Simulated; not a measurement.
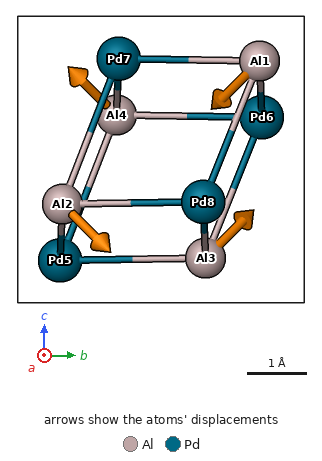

One vibrational mode of a crystal of AlPd at the zone centre. The orange arrows give the relative displacements of the atoms. Style: ball-and-stick. Shown: the cell of the calculation, along the a axis.

These are results of an electronic-structure code, DFT PBE, scalar-relativistic, plane waves, PAW, not measurements. (plane-wave cutoff 420 eV; k-point mesh 8 × 8 × 8; occupations fermi dirac; smearing width 0.15 eV; no spin polarisation)

The frequencies depend somewhat on the k-mesh and the smearing.

> What mode is this, and where does it lie in the spectrum?

This is the A mode at 286 cm⁻¹, optical level 8 of 9, counted from below, Raman-active by symmetry. The Pd atoms hardly move; atoms of one kind move against one another, with no net shift of their sublattice.

The PBE phonon run behind this took 8.4 min (wall time) on one thread of Intel Xeon 6975P-C (Granite Rapids), with a peak memory of 1.9 GiB. The host was shared, so the time is rough. The program was a development build.
